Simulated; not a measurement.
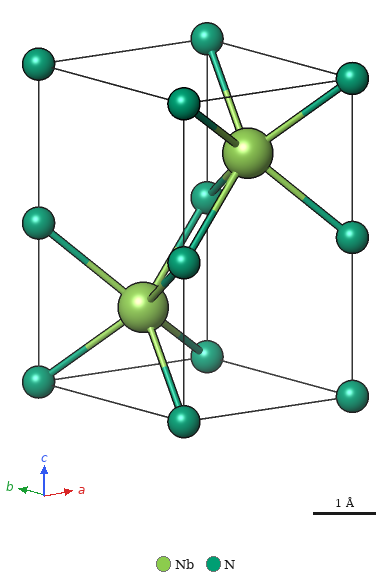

Normal modes of a crystal of NbN, at the zone centre. The picture is a ball-and-stick view of the cell of the calculation, seen from a free direction.

Theory: DFT PBE, scalar-relativistic, plane waves, PAW.

Input file:
```yaml
crystal:
  lattice:
    - [2.9848123821, 0.0, 0.0]
    - [-1.492406191, 2.5849233484, 0.0]
    - [0.0, 0.0, 5.5657146157]
  atoms:
    - { symbol: Nb, position: [0.3333333333, 0.6666666667, 0.25] }
    - { symbol: Nb, position: [0.6666666667, 0.3333333333, 0.75] }
    - { symbol: "N", position: [0.0, 0.0, 0.0] }
    - { symbol: "N", position: [0.0, 0.0, 0.5] }
basis:
  ecutwfc: 420
kpoints:
  mp_grid: { grid: [18, 18, 8] }
hamiltonian:
  xc: pbe
scf:
  occupations: { method: fermi_dirac, width: 0.15 }
output:
  eigenvalues: true
phonons:
  method: dfpt
  eigenvectors: true
  qmesh: [3, 3, 1]
  temperatures: { t_max: 1000, t_step: 100 }
  qpath:
    path:
      - [[0.0, 0.0, 0.0], [0.5, 0.0, 0.0], [0.33333333, 0.33333333, 0.0], [0.0, 0.0, 0.0], [0.0, 0.0, 0.5], [0.5, 0.0, 0.5], [0.33333333, 0.33333333, 0.5], [0.0, 0.0, 0.5]]
      - [[0.5, 0.0, 0.5], [0.5, 0.0, 0.0]]
      - [[0.33333333, 0.33333333, 0.5], [0.33333333, 0.33333333, 0.0]]
    npoints: 8
```

Launched with:
```bash
dft run input.yaml --threads 1 --pin off --max-ram 2560MiB --backend cpu --events-out ev --progress --plain --runs-dir out
```

The frequencies depend somewhat on the k-mesh and the smearing.

Question: Which optical modes does it have, at what frequencies, and is it stable there?

Answer: The calculation's cell holds 4 atoms, so there are 9 optical modes, in 6 levels. The optical modes span E₂g + B₁g + E₁u + E₂u + A₂u + B₂u. No level is unstable.

```
level  symmetry  frequency (cm⁻¹)         activity
    1       E₂g               168     Raman-active
    2       B₁g               331           silent
    3       E₁u               431  infrared-active
    4       E₂u               464           silent
    5       A₂u               602  infrared-active
    6       B₂u               635           silent
```

In this calculation the crystal has no gap, so free carriers would screen its infrared response.

The modes drawn as arrows (one member of each degenerate set):

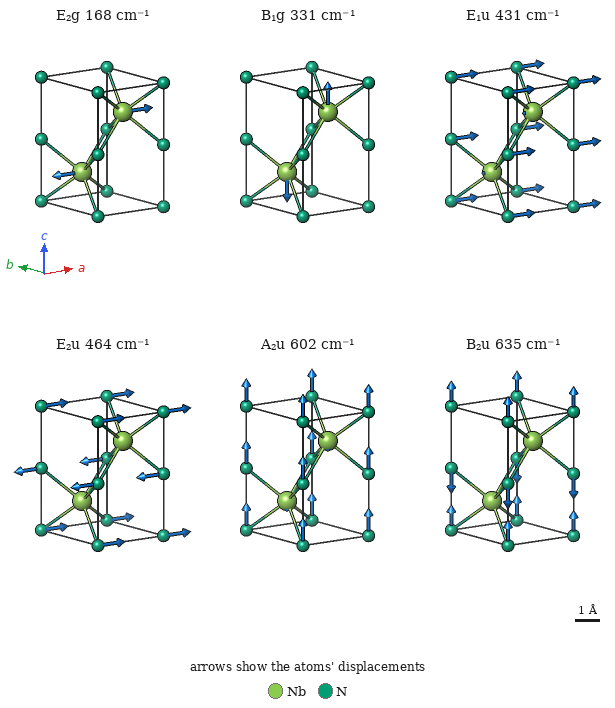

Run time: the PBE phonon run behind this needed 37 min on one thread of Arm Neoverse V1, with a peak memory of 2.3 GiB. The host was shared, so the time is rough. The program was a development build.
